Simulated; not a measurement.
# TaN: what the fields show

```cif
data_structure
_symmetry_space_group_name_H-M 'P 1'
_symmetry_Int_Tables_number 1
_cell_length_a 5.2009
_cell_length_b 5.2009
_cell_length_c 5.8177
_cell_angle_alpha 90.000
_cell_angle_beta 90.000
_cell_angle_gamma 120.000
_cell_volume 136.28
loop_
_atom_site_label
_atom_site_type_symbol
_atom_site_fract_x
_atom_site_fract_y
_atom_site_fract_z
_atom_site_occupancy
Ta1 Ta 0.33333 0.66667 0.25000 1
Ta2 Ta 0.33333 0.66667 0.75000 1
Ta3 Ta 0.66667 0.33333 0.25000 1
Ta4 Ta 0.66667 0.33333 0.75000 1
Ta5 Ta 0.00000 0.00000 0.50000 1
Ta6 Ta 0.00000 0.00000 0.00000 1
N1 N 0.00000 0.60765 0.50000 1
N2 N 0.00000 0.60765 0.00000 1
N3 N 0.39235 0.39235 0.50000 1
N4 N 0.39235 0.39235 0.00000 1
N5 N 0.60765 0.00000 0.50000 1
N6 N 0.60765 0.00000 0.00000 1
```

Space group P-62m.

Method: DFT r2SCAN, scalar-relativistic, plane waves, PAW.

In a PAW calculation such maps are meaningful between the atoms, not at the nuclei.

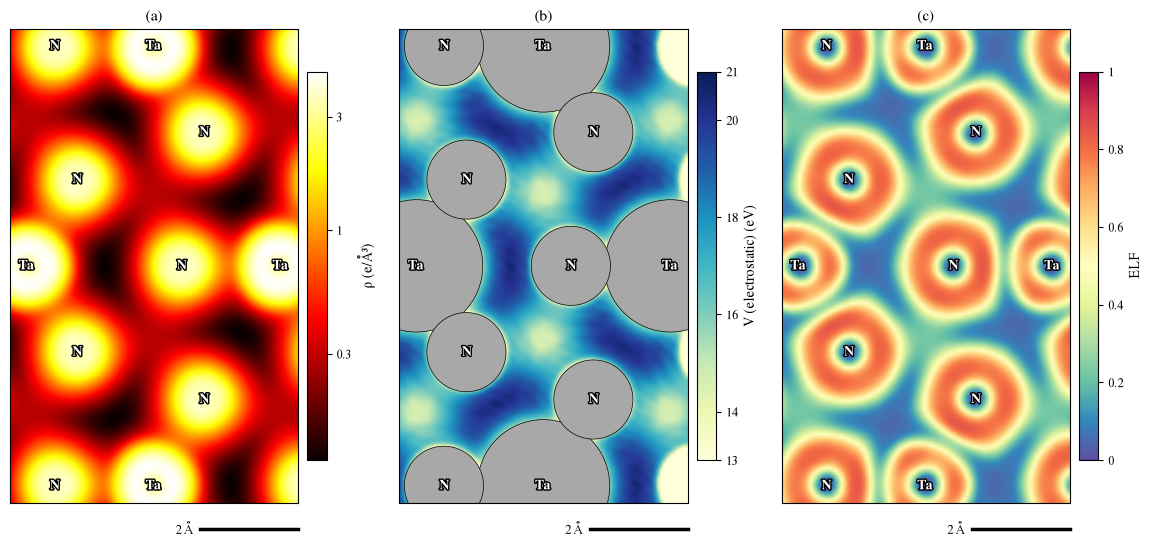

Figure 1. (a) valence electron density; (b) electrostatic potential energy of an electron; (c) electron localisation function on the (001) plane of the calculation cell. Grey discs cover the atomic cores in the potential map.

**What do the fields say about this system?**

- The plane passes through Ta and N nuclei.
- Ta–N (2.04 Å): the density is about 0.88 e/Å³ at the midpoint; the ELF peaks at about 0.85 in the valence shell of N, 0.6 Å from its nucleus, and is about 0.30 at the midpoint.
- Between the atoms the lowest density in this plane is 0.11 e/Å³.
- The features right at Ta lie inside the PAW spheres, where the map follows smoothed inner orbitals and isn't to be read closely.
- Outside the cores the potential energy rises away from the atoms and is highest about 1.3 Å from the nearest atoms; its zero is arbitrary.

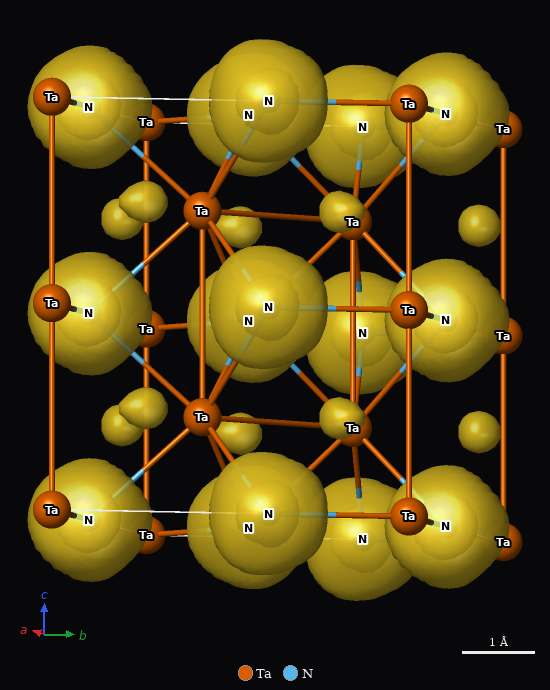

Figure 2. Isosurface of the electron localisation function at 0.7 (yellow), seen at an oblique angle. Only the valence region is drawn (cores and ρ < 0.01 e/Å³ removed). Sticks mark near contacts.

**What do the ELF domains correspond to?**

At this value the surface marks out six regions wrapped around N (the valence shell of each) and six pockets between the atoms, centred on no nucleus (multi-centre or interstitial), counted in one cell of 12 atoms. Any copies at cell faces, edges or corners count once.


 Ta–Ta (2.91 Å): the ELF is about 0.20 at the midpoint: no localised pair shows between them.

**Does the calculation make it a metal, or give it a gap?**

It has no gap at the Fermi level in this calculation; for some compounds with open d or f shells that is a failure of the functional, or of the magnetic order tried, and not a property.

The r2SCAN cell relaxation behind this (12 atoms in its input) took 90 s (wall time) on 2 threads of AMD EPYC 7R43 (Zen 3), with a peak memory of 0.81 GiB. Command: `dft run input.yaml --threads 2 --pin off --max-ram 5120MiB --backend cpu --events-out ev --progress --plain --runs-dir out`. The host was shared with other jobs. The program was a development build.
